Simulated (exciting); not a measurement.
# Pd (Im-3m) in exciting: equation of state

How stiff is Pd in PBEsol, and what volume does it want? The cell is scaled to several volumes.

Everything below comes from runs of exciting sodium. Logs are shortened: lines on timing, memory, paths and dates and some standing lists are left out, and cuts for length are marked.

## 1. Starting point

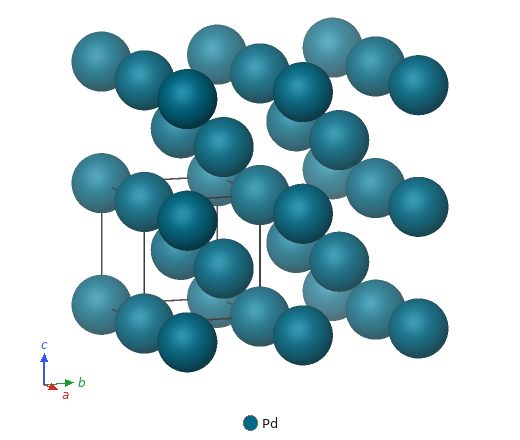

The structure, seen slightly off an axis (palladium blue).

This isn't the form of Pd at room conditions, which is fcc.

## 2. Equation of state, PBEsol, 14.61 Å³/atom (volume scaled by 0.94)

Contents of input.xml:

```xml
<input>
  <title>Pd</title>
  <structure speciespath="./" tshift="false">
    <crystal scale="1">
      <basevect>-2.910527125633 2.910527125633 2.910527125633</basevect>
      <basevect>2.910527125633 -2.910527125633 2.910527125633</basevect>
      <basevect>2.910527125633 2.910527125633 -2.910527125633</basevect>
    </crystal>
    <species speciesfile="Pd.xml" rmt="2.3">
      <atom coord="0.000000000000 0.000000000000 0.000000000000"/>
    </species>
  </structure>
  <groundstate do="fromscratch" ngridk="12 12 12" rgkmax="9" gmaxvr="14" lmaxapw="10" lmaxmat="10" lmaxvr="8" xctype="GGA_PBE_SOL" stype="Fermi Dirac" swidth="0.00183747" nempty="12" ValenceRelativity="iora*" epsengy="1e-05" epspot="1e-05" maxscl="60" outputlevel="normal"/>
</input>
```

Potentials or basis: all-electron LAPW+lo, shipped species files, valence relativity iora*.

The run is started by

```
$ OMP_NUM_THREADS=1 exciting_smp
```

INFO.OUT:

```text
================================================================================
EXCITING SODIUM started
[... 10 lines left out ...]

 Lattice vectors (cartesian) :
     -2.9105271256      2.9105271256      2.9105271256
      2.9105271256     -2.9105271256      2.9105271256
      2.9105271256      2.9105271256     -2.9105271256

 Reciprocal lattice vectors (cartesian) :
      0.0000000000      1.0793895806      1.0793895806
      1.0793895806      0.0000000000      1.0793895806
      1.0793895806      1.0793895806      0.0000000000

 Unit cell volume                           :      98.6222587344
 Brillouin zone volume                      :       2.5151544552

 Species :    1 (Pd)
     parameters loaded from                 :    Pd.xml
     name                                   :    palladium
     nuclear charge                         :     -46.00000000
     electronic charge                      :      46.00000000
     atomic mass                            :  193991.79260000
     muffin-tin radius                      :       2.30000000
     # of radial points in muffin-tin       :     350

     atomic positions (lattice) :
       1 :   0.00000000  0.00000000  0.00000000

 Total number of atoms per unit cell        :       1

 Spin treatment                             :    spin-unpolarised

 Number of Bravais lattice symmetries       :      48
 Number of crystal symmetries               :      48

 k-point grid                               :      12   12   12
 Total number of k-points                   :      72
 k-point set is reduced with crystal symmetries

 R^MT_min * |G+k|_max (rgkmax)              :       9.00000000
 Species with R^MT_min                      :       1 (Pd)
 Maximum |G+k| for APW functions            :       3.91304348
 Maximum |G| for potential and density      :      14.00000000

 G-vector grid sizes                        :      24    24    24
 Total number of G-vectors                  :    4585

 Maximum angular momentum used for
     APW functions                          :      10
     computing H and O matrix elements      :      10
     potential and density                  :       8
     inner part of muffin-tin               :       2

 Total nuclear charge                       :     -46.00000000
 Total electronic charge                    :      46.00000000
 Total core charge                          :      28.00000000
 Total valence charge                       :      18.00000000

 Number of empty states                     :      12
 Total number of valence states             :      22

 Maximum Hamiltonian size                   :     129
 Maximum number of plane-waves              :     116
 Total number of local-orbitals             :      13

 Exchange-correlation type                  :      22
     PBEsol, Phys. Rev. Lett. 100, 136406 (2008)
     Generalised gradient approximation (GGA)

[... 20 lines left out ...]
+ SCF iteration number :    1                                                  +
++++++++++++++++++++++++++++++++++++++++++++++++++++++++++++++++++++++++++++++++
 Total energy                               :     -5028.47423103
 _______________________________________________________________
 Fermi energy                               :         0.42156021
 Kinetic energy                             :      5276.80510742
 Coulomb energy                             :    -10164.02769591
 Exchange energy                            :      -138.46732742
 Correlation energy                         :        -2.78431512

 DOS at Fermi energy (states/Ha/cell)       :        27.10824311

 Electron charges :
     core                                   :        28.00000000
     core leakage                           :         0.00000008
     valence                                :        18.00000000
     interstitial                           :         2.01552407
     charge in muffin-tin spheres :
                  atom     1    Pd          :        43.98447593
     total charge in muffin-tins            :        43.98447593
     total charge                           :        46.00000000

++++++++++++++++++++++++++++++++++++++++++++++++++++++++++++++++++++++++++++++++
+ SCF iteration number :    2                                                  +
++++++++++++++++++++++++++++++++++++++++++++++++++++++++++++++++++++++++++++++++
 Total energy                               :     -5040.71522489
 _______________________________________________________________
 Fermi energy                               :         0.38025779
 Kinetic energy                             :      5270.15264418
 Coulomb energy                             :    -10169.26451349
 Exchange energy                            :      -138.81803825
 Correlation energy                         :        -2.78531733

 DOS at Fermi energy (states/Ha/cell)       :        31.53871010

 Electron charges :
     core                                   :        28.00000000
     core leakage                           :         0.00000007
     valence                                :        18.00000000
     interstitial                           :         1.80699058
     charge in muffin-tin spheres :
                  atom     1    Pd          :        44.19300942
     total charge in muffin-tins            :        44.19300942
     total charge                           :        46.00000000

 RMS change in effective potential (target) :  0.294907E-01  ( 0.100000E-04)
 Absolute change in total energy   (target) :   12.2410      ( 0.100000E-04)
 Charge distance                   (target) :  0.138419E-01  ( 0.100000E-04)

++++++++++++++++++++++++++++++++++++++++++++++++++++++++++++++++++++++++++++++++
+ SCF iteration number :    3                                                  +
++++++++++++++++++++++++++++++++++++++++++++++++++++++++++++++++++++++++++++++++
 Total energy                               :     -5044.38684231
 _______________________________________________________________
 Fermi energy                               :         0.36545001
 Kinetic energy                             :      5267.98154643
 Coulomb energy                             :    -10170.65413390
 Exchange energy                            :      -138.92864052
 Correlation energy                         :        -2.78561431

 DOS at Fermi energy (states/Ha/cell)       :        30.03656290

 Electron charges :
     core                                   :        28.00000000
     core leakage                           :         0.00000007
     valence                                :        18.00000000
     interstitial                           :         1.73411701
     charge in muffin-tin spheres :
                  atom     1    Pd          :        44.26588299
     total charge in muffin-tins            :        44.26588299
     total charge                           :        46.00000000
[... 194 lines left out ...]
++++++++++++++++++++++++++++++++++++++++++++++++++++++++++++++++++++++++++++++++
+ SCF iteration number :   11                                                  +
++++++++++++++++++++++++++++++++++++++++++++++++++++++++++++++++++++++++++++++++
 Total energy                               :     -5044.61306919
 _______________________________________________________________
 Fermi energy                               :         0.35217063
 Kinetic energy                             :      5267.36773618
 Coulomb energy                             :    -10170.25765844
 Exchange energy                            :      -138.93757157
 Correlation energy                         :        -2.78557536

 DOS at Fermi energy (states/Ha/cell)       :        29.93279391

 Electron charges :
     core                                   :        28.00000000
     core leakage                           :         0.00000007
     valence                                :        18.00000000
     interstitial                           :         1.71151861
     charge in muffin-tin spheres :
                  atom     1    Pd          :        44.28848139
     total charge in muffin-tins            :        44.28848139
     total charge                           :        46.00000000

 RMS change in effective potential (target) :  0.664047E-08  ( 0.100000E-04)
 Absolute change in total energy   (target) :  0.102007E-05  ( 0.100000E-04)
 Charge distance                   (target) :  0.155638E-08  ( 0.100000E-04)

++++++++++++++++++++++++++++++++++++++++++++++++++++++++++++++++++++++++++++++++
+ SCF iteration number :   12                                                  +
++++++++++++++++++++++++++++++++++++++++++++++++++++++++++++++++++++++++++++++++
 Total energy                               :     -5044.61306836
 _______________________________________________________________
 Fermi energy                               :         0.35217063
 Kinetic energy                             :      5267.36773653
 Coulomb energy                             :    -10170.25765799
 Exchange energy                            :      -138.93757154
 Correlation energy                         :        -2.78557536

 DOS at Fermi energy (states/Ha/cell)       :        29.93279497

 Electron charges :
     core                                   :        28.00000000
     core leakage                           :         0.00000007
     valence                                :        18.00000000
     interstitial                           :         1.71151863
     charge in muffin-tin spheres :
                  atom     1    Pd          :        44.28848137
     total charge in muffin-tins            :        44.28848137
     total charge                           :        46.00000000

 RMS change in effective potential (target) :  0.127204E-08  ( 0.100000E-04)
 Absolute change in total energy   (target) :  0.829757E-06  ( 0.100000E-04)
 Charge distance                   (target) :  0.117239E-08  ( 0.100000E-04)

++++++++++++++++++++++++++++++++++++++++++++++++++++++++++++++++++++++++++++++++
| Convergency criteria checked for the last 2 iterations                       +
| Convergence targets achieved. Performing final SCF iteration                 +
++++++++++++++++++++++++++++++++++++++++++++++++++++++++++++++++++++++++++++++++
 Total energy                               :     -5044.61306848
 _______________________________________________________________
 Fermi energy                               :         0.35217063
 Kinetic energy                             :      5267.36773648
 Coulomb energy                             :    -10170.25765806
 Exchange energy                            :      -138.93757154
 Correlation energy                         :        -2.78557536

 DOS at Fermi energy (states/Ha/cell)       :        29.93279487

 Electron charges :
     core                                   :        28.00000000
     core leakage                           :         0.00000007
     valence                                :        18.00000000
     interstitial                           :         1.71151863
     charge in muffin-tin spheres :
                  atom     1    Pd          :        44.28848137
     total charge in muffin-tins            :        44.28848137
     total charge                           :        46.00000000

++++++++++++++++++++++++++++++++++++++++++++++++++++++++++++++++++++++++++++++++
[... 12 lines left out ...]
| EXCITING SODIUM stopped                                                      =
================================================================================
```

Run time: 18 s. Hardware: 1 thread of Arm Neoverse V2, shared host; peak memory 0.09 GiB.

Results:

```
Free energy                                       : -137270.9239 eV
Band gap on the k mesh                            : none (metal or under the smearing width)
All electrons inside the program's atomic spheres : Pd 44.29 (radii Pd 2.3 bohr)
```

Caveat: the log's total energy holds no entropy term; the free energy is that total less TS from the occupations.

(Part 1 of 2 ends here.)
